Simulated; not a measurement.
# Calculations on C2SeN2

### Relaxation

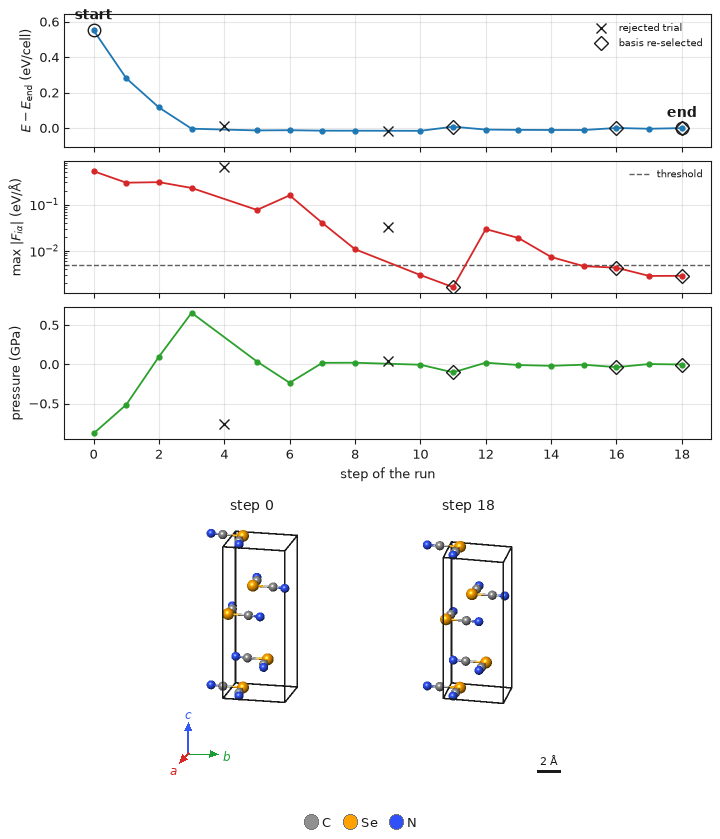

First and last geometry of a relaxation of a crystal of C2SeN2 (set up in Cmce), with the history of the run. A ball-and-stick model of the cell of the calculation (origin shifted), seen slightly off an axis.

All numbers below come from DFT PBE+D3(BJ), scalar-relativistic, plane waves, PAW.

The input:
```yaml
crystal:
  lattice:
    - [4.195964, -3.933095, 0.0]
    - [4.195964, 3.933095, 0.0]
    - [0.0, 0.0, 14.036702]
  atoms:
    - { symbol: C, position: [0.977786, 0.351449, 0.62429] }
    - { symbol: C, position: [0.351449, 0.977786, 0.37571] }
    - { symbol: C, position: [0.851449, 0.477786, 0.12429] }
    - { symbol: C, position: [0.477786, 0.851449, 0.87571] }
    - { symbol: C, position: [0.022214, 0.648551, 0.37571] }
    - { symbol: C, position: [0.648551, 0.022214, 0.62429] }
    - { symbol: C, position: [0.148551, 0.522214, 0.87571] }
    - { symbol: C, position: [0.522214, 0.148551, 0.12429] }
    - { symbol: Se, position: [0.650997, 0.349003, 0.624482] }
    - { symbol: Se, position: [0.349003, 0.650997, 0.375518] }
    - { symbol: Se, position: [0.849003, 0.150997, 0.124482] }
    - { symbol: Se, position: [0.150997, 0.849003, 0.875518] }
    - { symbol: "N", position: [0.174726, 0.390526, 0.623728] }
    - { symbol: "N", position: [0.390526, 0.174726, 0.376272] }
    - { symbol: "N", position: [0.890526, 0.674726, 0.123728] }
    - { symbol: "N", position: [0.674726, 0.890526, 0.876272] }
    - { symbol: "N", position: [0.825274, 0.609474, 0.376272] }
    - { symbol: "N", position: [0.609474, 0.825274, 0.623728] }
    - { symbol: "N", position: [0.109474, 0.325274, 0.876272] }
    - { symbol: "N", position: [0.325274, 0.109474, 0.123728] }
basis:
  ecutwfc: 420
kpoints:
  mp_grid: { grid: [4, 4, 2] }
hamiltonian:
  xc: pbe
  dispersion: d3bj
scf:
  occupations: { method: gaussian, width: 0.02 }
output:
  forces: true
  stress: true
  eigenvalues: true
  write_density: true
  write_potential: true
  elf: true
  volumetric_format: npy
relax:
  adjacent_minimum: "off"
  f_tol: 0.005
  max_steps: 80
  cell: { stress_tol: 0.05 }
```

Command:
```bash
dft run input.yaml --threads 4 --pin off --max-ram 9216MiB --backend cpu --events-out ev --progress --plain --runs-dir out
```

Read the history and describe the run.

Answer. It converged. The largest moves relative to the cell, 0.46 Å, are those of 8 atoms (N13, N14, N15, N16 and others). N16 goes roughly along −b. Largest moves by element: N 0.46 Å, C 0.18 Å, Se 0.03 Å. The drawn cell changes as follows: a = b 5.751 → 5.700 Å (−0.9 %), c 14.037 → 13.055 Å (−7.0 %), γ 86.3° → 78.5°; the volume changes by −10.3 %. Near-neighbour distances that change, for instance: C1–Se9 1.880 → 1.873 Å, C1–N13 1.169 → 1.163 Å. Bond angles that change, for instance: Se10–C2–N14 169.4° → 177.6°, C1–Se9–C6 94.6° → 90.3°. The space group stays Cmce (No. 64). Over 13 accepted moves (18 points after the start) the energy falls by 0.552 eV per cell of the calculation. Largest force component: 0.52 eV/Å at the start, 0.0029 eV/Å at the end. Pressure: −0.88 GPa at the start and 0.00 GPa at the end. The line search rejected the trial steps at points 4, 9 of the run, counted from 0. The SCF was repeated 3 times at an unchanged geometry on a basis and grid sized afresh for the cell, which shifted the energy by 23.4 meV per cell of the calculation at most. The run took 4.2 min on 4 threads of Arm Neoverse V1, on a shared host, peak memory 1.4 GiB.

### Dynamics

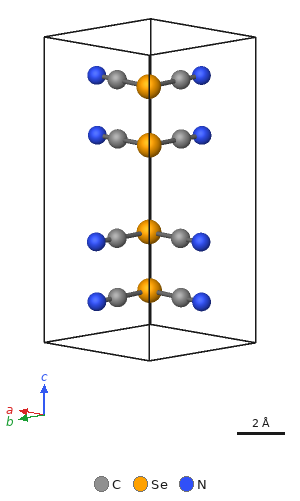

Starting frame of a dynamics run of a 20-atom cell of C2SeN2 (set up in Cmce). A ball-and-stick model of the simulation cell, seen from a free direction.

All numbers below come from an electronic-structure code, DFT PBE+D3(BJ), scalar-relativistic, plane waves, PAW.

Input
```yaml
crystal:
  lattice:
    - [4.5559792046, -3.7237210199, 0.0]
    - [4.5559792046, 3.7237210199, 0.0]
    - [0.0, 0.0, 13.4762268848]
  atoms:
    - { symbol: C, position: [0.9805904835, 0.320160131, 0.6231973661] }
    - { symbol: C, position: [0.320160131, 0.9805904835, 0.3768026339] }
    - { symbol: C, position: [0.820160131, 0.4805904835, 0.1231973661] }
    - { symbol: C, position: [0.4805904835, 0.820160131, 0.8768026339] }
    - { symbol: C, position: [0.0194095165, 0.679839869, 0.3768026339] }
    - { symbol: C, position: [0.679839869, 0.0194095165, 0.6231973661] }
    - { symbol: C, position: [0.179839869, 0.5194095165, 0.8768026339] }
    - { symbol: C, position: [0.5194095165, 0.179839869, 0.1231973661] }
    - { symbol: Se, position: [0.6470728942, 0.3529271058, 0.6242693651] }
    - { symbol: Se, position: [0.3529271058, 0.6470728942, 0.3757306349] }
    - { symbol: Se, position: [0.8529271058, 0.1470728942, 0.1242693651] }
    - { symbol: Se, position: [0.1470728942, 0.8529271058, 0.8757306349] }
    - { symbol: "N", position: [0.1866069827, 0.3086206935, 0.6221990973] }
    - { symbol: "N", position: [0.3086206935, 0.1866069827, 0.3778009027] }
    - { symbol: "N", position: [0.8086206935, 0.6866069827, 0.1221990973] }
    - { symbol: "N", position: [0.6866069827, 0.8086206935, 0.8778009027] }
    - { symbol: "N", position: [0.8133930173, 0.6913793065, 0.3778009027] }
    - { symbol: "N", position: [0.6913793065, 0.8133930173, 0.6221990973] }
    - { symbol: "N", position: [0.1913793065, 0.3133930173, 0.8778009027] }
    - { symbol: "N", position: [0.3133930173, 0.1913793065, 0.1221990973] }
basis:
  ecutwfc: 420
kpoints:
  mp_grid: { grid: [2, 2, 1], shift: [0.5, 0.5, 0.0] }
hamiltonian:
  xc: pbe
  dispersion: d3bj
scf:
  occupations: { method: fermi_dirac, width: 0.1293 }
  lower_state_search: "off"
  convergence: { dr2_threshold: 1.0e-07 }
output:
  forces: true
  stress: true
md:
  timestep: 2.0
  n_steps: 300
  ensemble: nvt_langevin
  temperature: 1500.0
  initial_velocities: maxwell_boltzmann
  seed: 92224
  friction: 0.02
```

Run as
```bash
dft run input.yaml --threads 4 --pin off --max-ram 9216MiB --backend cpu --events-out ev --progress --plain --runs-dir out
```

### What does the trajectory do?

The mean temperature in the second half is 1506 K (standard deviation 315 K). The potential energy is still drifting at the end, so the run hasn't reached equilibrium. The potential energy in the second half lies on average 161 meV per atom above the first frame. The mean pressure there is 0.6 GPa. In the second half of the run the atoms are, in the root-mean-square, this far from where they began (common drift taken out): N 0.90 Å, Se 0.78 Å, C 0.73 Å. The heavy atoms stay within a fraction of a molecule's size of their starting places; so short a run doesn't tell a liquid from a solid.

Along the run (each row but the first and the last is the mean over the interval that it begins):

```csv
time (fs),potential energy (meV/atom),T (K),p (GPa)
0.0,0.0,1425,-5.8
60.0,93.5,1103,-1.0
120.0,116.8,1232,0.6
180.0,118.3,1250,-0.1
240.0,165.3,1770,0.5
300.0,195.8,1796,0.8
360.0,164.2,1770,0.5
420.0,165.5,1527,0.6
480.0,137.6,1213,0.2
540.0,141.7,1227,0.9
600.0,142.2,1341,1.1
```

The paths of the atoms:

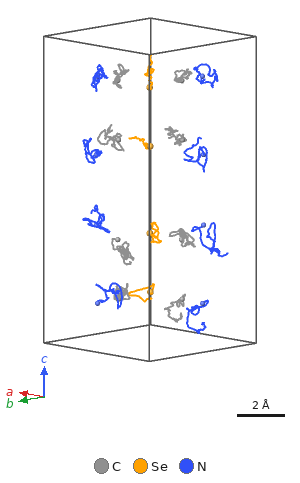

Cost: 15 min on 4 threads of Arm Neoverse V1, with other jobs on the host, peak memory 0.79 GiB.

### Dynamics

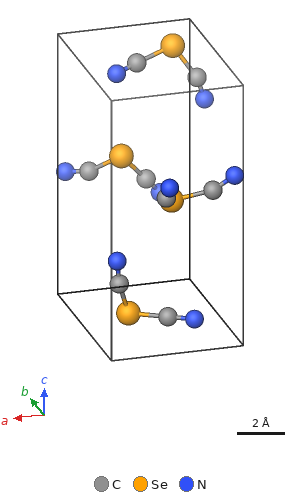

Starting frame of a dynamics run of a 20-atom cell of C2SeN2. It starts from the last geometry of an earlier run, with fresh velocities. Style: ball-and-stick. Shown: the simulation cell, from a free direction.

Level of theory: DFT PBE+D3(BJ), scalar-relativistic, plane waves, PAW.

The input:
```yaml
crystal:
  lattice:
    - [4.5000719728, -3.6780265765, 0.0]
    - [4.5000719728, 3.6780265765, 0.0]
    - [0.0, 0.0, 13.3108577061]
  atoms:
    - { symbol: C, position: [1.0277518564, 0.3366444904, 0.6397325466] }
    - { symbol: C, position: [0.1550737503, 1.038356936, 0.3054845859] }
    - { symbol: C, position: [0.7042561178, 0.5670430092, 0.1284738438] }
    - { symbol: C, position: [0.4516365417, 0.8612000676, 0.8878495037] }
    - { symbol: C, position: [-0.0920876052, 0.7786711308, 0.3877825174] }
    - { symbol: C, position: [0.6583082994, 0.1803926455, 0.6287827185] }
    - { symbol: C, position: [0.1269949677, 0.537558238, 0.8964057232] }
    - { symbol: C, position: [0.4604678879, 0.2607574596, 0.0665232584] }
    - { symbol: Se, position: [0.7207401717, 0.4865927717, 0.6416196626] }
    - { symbol: Se, position: [0.229620842, 0.757801035, 0.3728253571] }
    - { symbol: Se, position: [0.7618387491, 0.2544984043, 0.099523946] }
    - { symbol: Se, position: [0.2136478244, 0.7771048901, 0.9618564281] }
    - { symbol: "N", position: [0.2218268312, 0.2999597011, 0.6588052311] }
    - { symbol: "N", position: [0.0551188773, 0.2212674685, 0.2910366593] }
    - { symbol: "N", position: [0.6478682025, 0.744166028, 0.1671703029] }
    - { symbol: "N", position: [0.5711848901, 0.9426696776, 0.8324329277] }
    - { symbol: "N", position: [0.717455081, 0.842098368, 0.417094694] }
    - { symbol: "N", position: [0.6365032703, 0.9753713696, 0.628243006] }
    - { symbol: "N", position: [0.1428699535, 0.3588662348, 0.8596826794] }
    - { symbol: "N", position: [0.2625194589, 0.2520151924, 0.0480167821] }
basis:
  ecutwfc: 420
kpoints:
  mp_grid: { grid: [2, 2, 1], shift: [0.5, 0.5, 0.0] }
hamiltonian:
  xc: pbe
  dispersion: d3bj
scf:
  occupations: { method: fermi_dirac, width: 0.1034 }
  lower_state_search: "off"
  convergence: { dr2_threshold: 1.0e-07 }
output:
  forces: true
  stress: true
md:
  timestep: 2.0
  n_steps: 262
  ensemble: nvt_langevin
  temperature: 1200.0
  initial_velocities: maxwell_boltzmann
  seed: 92225
  friction: 0.02
```

Run as
```bash
dft run input.yaml --threads 4 --pin off --max-ram 9216MiB --backend cpu --events-out ev --progress --plain --runs-dir out
```

### What does the trajectory do?

The mean temperature in the second half is 1241 K (standard deviation 191 K). The potential energy in the second half lies on average 24.4 meV per atom below the first frame. The mean pressure there is 0.4 GPa. Root-mean-square distances from the starting positions over the second half, with the common drift of all atoms taken out: N 1.00 Å, C 0.68 Å, Se 0.61 Å. The heavy atoms stay within a fraction of a molecule's size of their starting places; so short a run doesn't tell a liquid from a solid.

Along the run (each row but the first and the last is the mean over the interval that it begins):

| time (fs) | potential energy (meV/atom) | T (K) | p (GPa) |
| --- | --- | --- | --- |
| 0.0 | 0.0 | 1140 | 3.9 |
| 52.0 | -33.5 | 1309 | -0.4 |
| 104.0 | -33.3 | 1231 | 0.9 |
| 156.0 | -32.3 | 1159 | 0.8 |
| 208.0 | -38.1 | 1100 | 0.5 |
| 260.0 | -23.2 | 1248 | 0.3 |
| 312.0 | -32.3 | 1389 | 0.6 |
| 364.0 | -24.8 | 1227 | 0.4 |
| 416.0 | -20.7 | 1199 | 0.1 |
| 468.0 | -21.2 | 1133 | 0.5 |
| 520.0 | -30.2 | 1331 | 2.4 |

The paths of the atoms:

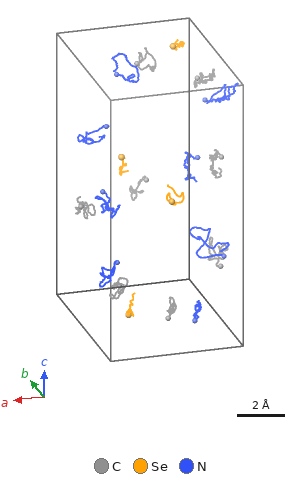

The run took 13 min on 4 threads of Arm Neoverse V1 (shared host), peak memory 0.76 GiB.
